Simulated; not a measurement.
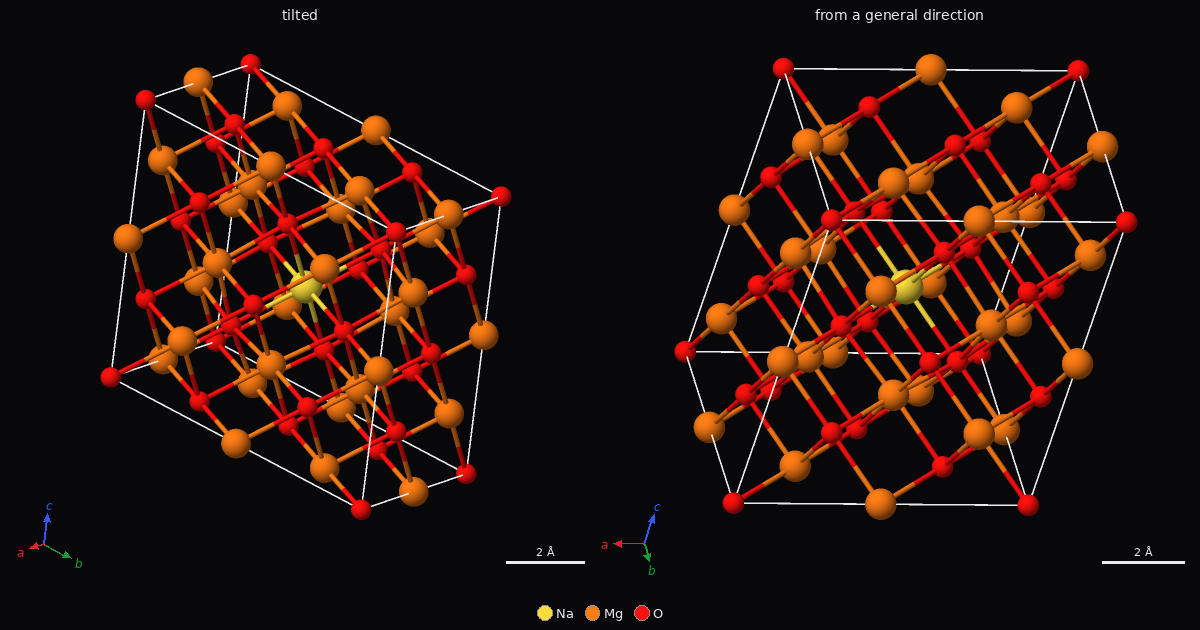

Ball-and-stick representation of a periodic structure, projected slightly off an axis and from a general direction. The wireframe shows the supercell. The host is MgO, in a cell of 32 sites, and the cell carries a charge of -1.

**What defect is present?**

Sodium on a magnesium site (a substitutional impurity). It is bonded to six O in an octahedral arrangement at about 2.2 Å.

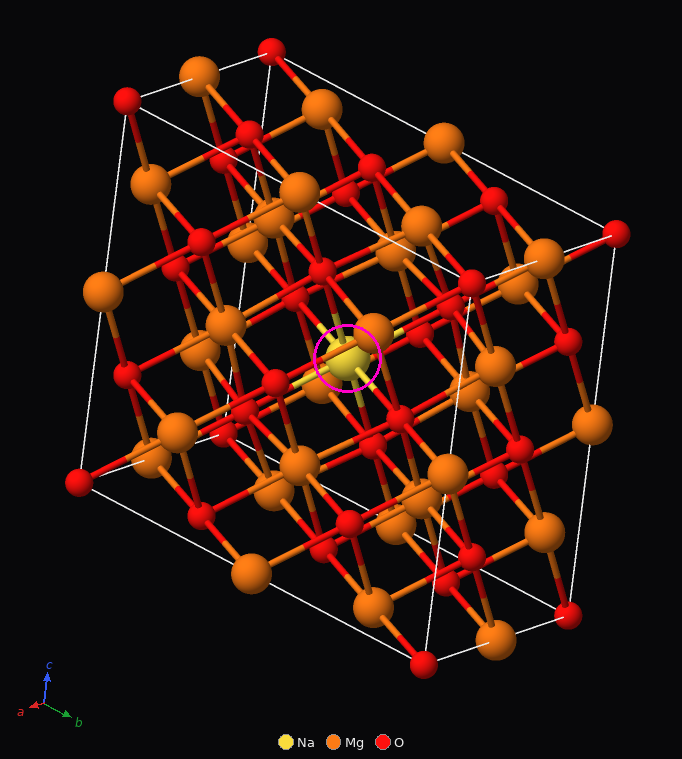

The same cell with a ring at the defect's site.

The atoms were relaxed in the host's cell with the program, DFT PBE, scalar-relativistic, plane waves, PAW.

Time and hardware: the PBE relaxation behind this (32 atoms in its input) took 3.2 s (wall time) on 8 threads of Arm Neoverse V2, with a peak memory of 0.77 GiB. The machine was shared, so the time is rough. The program was a development build.
